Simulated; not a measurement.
## Electronic structure of EuGa17N18 (cell with a defect) in real space

```
Eu Ga N
1.0
     4.82754    2.78718    5.24311
    -4.82754    2.78718    5.24311
     0.00000   -5.57436    5.24311
Eu Ga N
1 17 18
Direct
  0.38846 0.38846 0.72179
  0.38607 0.72611 0.38599
  0.72611 0.05265 0.71940
  0.38607 0.05265 0.05945
  0.72611 0.38607 0.38599
  0.05265 0.72611 0.71940
  0.72141 0.72141 0.05474
  0.05521 0.05521 0.38854
  0.05265 0.38607 0.05945
  0.44688 0.78451 0.78021
  0.44697 0.10489 0.43823
  0.78451 0.44688 0.78021
  0.44688 0.44688 0.11784
  0.77715 0.77715 0.44386
  0.10489 0.10489 0.78030
  0.77715 0.11052 0.11048
  0.10489 0.44697 0.43823
  0.11052 0.77715 0.11048
  0.53072 0.53072 0.86406
  0.51354 0.84382 0.51522
  0.84382 0.18188 0.84688
  0.51354 0.18188 0.17716
  0.84382 0.51354 0.51522
  0.18188 0.84382 0.84688
  0.84744 0.84744 0.18078
  0.18287 0.18287 0.51620
  0.18188 0.51354 0.17716
  0.21640 0.58998 0.54974
  0.23566 0.90312 0.23646
  0.58998 0.21640 0.54974
  0.21640 0.21640 0.92332
  0.57117 0.57117 0.24216
  0.90312 0.90312 0.56899
  0.57117 0.90883 0.90451
  0.90312 0.23566 0.23646
  0.90883 0.57117 0.90451
```

Hubbard U of 6 eV on Eu f only; spin-polarised.

All numbers below come from DFT PBE+U, scalar-relativistic, plane waves, PAW.

Core electrons are frozen (PAW), and the valence fields are smoothed inside the atomic spheres.

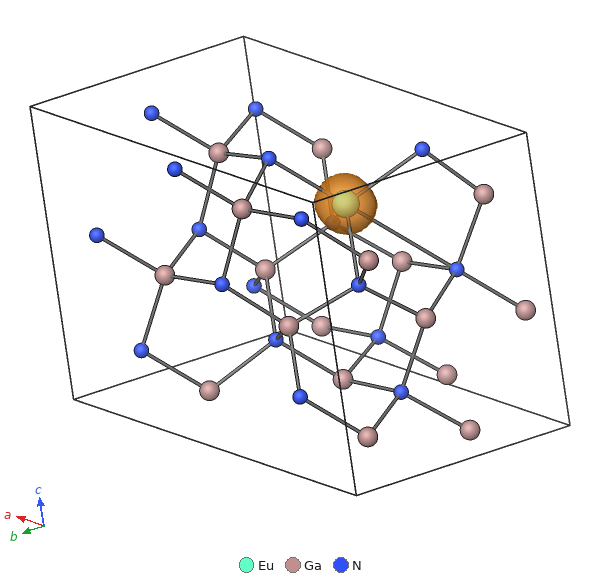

Figure 1. Isosurfaces of the magnetisation density (up minus down) at +0.8 (orange) and −0.8 e/Å³ (purple), seen at an oblique angle. Sticks mark near contacts.

**Describe the spin distribution.**

The spin density sits on Eu: +5.8 μB in one cell of 36 atoms: a single local moment. The cell of the calculation (36 atoms) carries 6.0 μB of net spin moment. Only one sign reaches the isovalue.

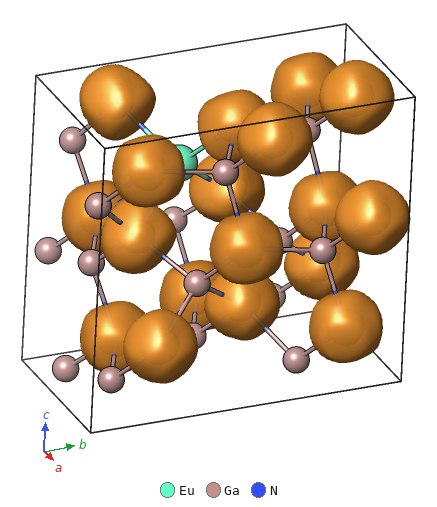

Figure 2. Isosurface of the electron localisation function at 0.7 (orange), seen slightly off an axis. Only the valence region is drawn (cores and ρ < 0.01 e/Å³ removed). Sticks mark near contacts.

**What do the ELF domains correspond to?**

The ELF exceeds this value in 18 regions wrapped around N (the valence shell of each), counted in one cell of 36 atoms. Any copies at cell faces, edges or corners count once. Profiles from the grid: Ga–N (1.92 Å): the ELF peaks at about 0.85 in the valence shell of N, 0.6 Å from its nucleus, and is about 0.45 at the midpoint. Eu–N (2.21 Å): the ELF peaks at about 0.85 in the valence shell of N, 0.6 Å from its nucleus, and drops to about 0.25 between the two atoms: no localised pair shows between them.

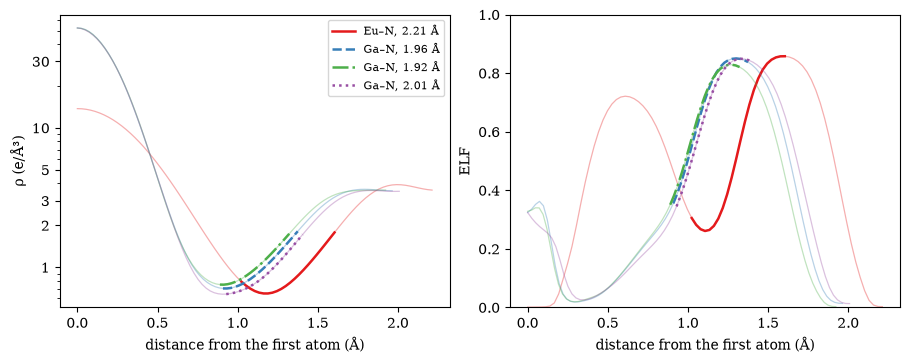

Figure 3. Valence pseudo-density and electron localisation function along straight lines between neighbouring atoms. Thin, pale parts lie inside the atomic spheres.

**What can be read from the curves?**

Eu–N (2.21 Å): ρ is about 0.68 e/Å³ halfway; the ELF peaks at about 0.85 in the valence shell of N, 0.6 Å from its nucleus, and drops to about 0.25 between the two atoms; no shared electron pair shows on this line.
Ga–N (1.96 Å): ρ is about 0.72 e/Å³ halfway; the ELF peaks at about 0.85 in the valence shell of N, 0.7 Å from its nucleus, and is about 0.45 at the midpoint.
Ga–N (1.92 Å): the density is about 0.77 e/Å³ at the midpoint; the ELF peaks at about 0.85 in the valence shell of N, 0.6 Å from its nucleus, and is about 0.45 at the midpoint.
Ga–N (2.01 Å): ρ at the midpoint is about 0.67 e/Å³; the ELF peaks at about 0.85 in the valence shell of N, 0.7 Å from its nucleus, and is about 0.45 at the midpoint.

**Metal or insulator at this level of theory?**

It is gapped, with a Kohn–Sham gap of 1.6 eV on the k-point mesh (the band edges may lie off the mesh, which would make the gap smaller).

Time and hardware: the PBE+U relaxation behind this (36 atoms in its input) took 70 s (wall time) on 8 threads of Arm Neoverse V1, with a peak memory of 2.1 GiB. Launch command: `dft run input.yaml --threads 8 --pin off --max-ram 16384MiB --backend cpu --events-out ev --progress --plain --runs-dir out`. The host was shared, so the time is rough. The program was a development build.
